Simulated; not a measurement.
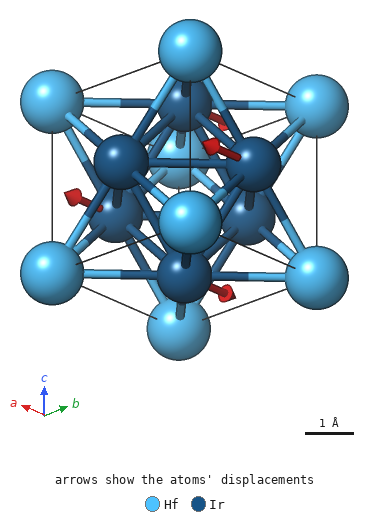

One vibrational mode of crystalline HfIr3 at the zone centre. The red arrows are the displacements of the atoms (eigenvector over the root of the mass), of arbitrary overall length and sign. Style: ball-and-stick. Shown: the cell of the calculation, from a free direction.

All numbers below come from DFT PBEsol, scalar-relativistic, plane waves, PAW.

The input:
```yaml
crystal:
  lattice:
    - [3.9253335064, 0.0, 0.0]
    - [0.0, 3.9253335064, 0.0]
    - [0.0, 0.0, 3.9253335064]
  atoms:
    - { symbol: Hf, position: [0.0, 0.0, 0.0] }
    - { symbol: Ir, position: [0.0, 0.5, 0.5] }
    - { symbol: Ir, position: [0.5, 0.0, 0.5] }
    - { symbol: Ir, position: [0.5, 0.5, 0.0] }
basis:
  ecutwfc: 420
kpoints:
  mp_grid: { grid: [12, 12, 12] }
hamiltonian:
  xc: pbesol
scf:
  occupations: { method: fermi_dirac, width: 0.15 }
output:
  eigenvalues: true
phonons:
  method: dfpt
  eigenvectors: true
```

Run as
```bash
dft run input.yaml --threads 1 --pin off --max-ram 3072MiB --backend cpu --events-out ev --progress --plain --runs-dir out
```

The frequencies depend somewhat on the k-mesh and the smearing.

> What mode is this, and where does it lie in the spectrum?

This is the T₂u mode (triply degenerate; one member of the set is drawn) at 17.6 meV, optical level 2 of 3, counted from below, silent by symmetry (neither infrared- nor Raman-active). The Hf atoms stay at rest; atoms of one kind move against one another, with no net shift of their sublattice.

Time and hardware: a run of the PBEsol phonon calculation behind this needed 14 min of wall time on one thread of Arm Neoverse V1, with a peak memory of 2.2 GiB. The host was shared, so the time is rough. The program was a development build.
